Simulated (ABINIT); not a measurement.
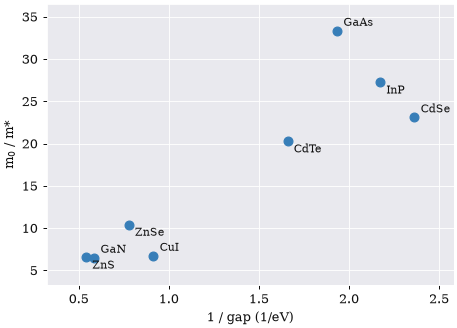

Inverse electron mass at the conduction-band bottom at Γ (harmonic mean of the principal masses, from density-functional perturbation theory in ABINIT) against the inverse direct gap on the same cell, functional and potentials, for zincblende compounds. No spin polarisation, no spin-orbit coupling; potentials: PseudoDojo NC SR LDA v0.4.1 standard, PseudoDojo NC SR PBE v0.4.1 standard and PseudoDojo NC SR PBEsol v0.4.1 standard.

Q: How does the electron mass follow the gap?

A: The two-band k·p rule m0/m* = 1 + Ep/Eg turns each pair into an energy Ep: CdSe 9.3, InP 12.1, GaAs 16.7, CdTe 11.6, CuI 6.3, ZnSe 12.1, GaN 9.4 and ZnS 10.3 eV, with a median of 10.9 eV. Ep varies from compound to compound, so the gap fixes the mass only roughly.

| compound | functional | a (Å) | gap at Γ (eV) | m*/m0 |
| --- | --- | --- | --- | --- |
| CdSe | PBEsol | 6.141 | 0.423 | 0.043 |
| InP | LDA | 5.869 | 0.460 | 0.037 |
| GaAs | PBE | 5.653 | 0.517 | 0.0300 |
| CdTe | LDA | 6.414 | 0.603 | 0.049 |
| CuI | PBE | 6.063 | 1.093 | 0.149 |
| ZnSe | PBE | 5.668 | 1.287 | 0.096 |
| GaN | PBEsol | 4.507 | 1.705 | 0.154 |
| ZnS | LDA | 5.404 | 1.851 | 0.153 |

This Ep is only what the two-band rule gives at this level of theory; tabulated Kane energies are larger. An understated gap makes such a mass too light. Spin-orbit coupling is left out, which matters for I, Te, In, Se and As. InP, GaAs and ZnSe: the cell was built from a pattern and not relaxed, so its bond lengths can be off. The usual form of CdSe is wurtzite, though both occur. CdTe: the cell was built by a generator and isn't the measured one. The usual form of GaN is wurtzite.

Time and hardware: 16 timed runs behind this (inputs of 2 atoms) needed 18 s to 6.7 min of wall time each (median 96 s), on 1 to 4 threads or MPI ranks of various AMD EPYC, Arm Neoverse and Intel Xeon processors. For example: PBEsol single point (2 runs), 18 to 30 s each on 1 to 4 threads or MPI ranks; LDA single point (3 runs), 23 s to 1.9 min each on one thread; PBE single point (3 runs), 38 s to 2.3 min each on one thread. The times give a sense of scale, and aren't a controlled comparison. The hosts were shared with other jobs.
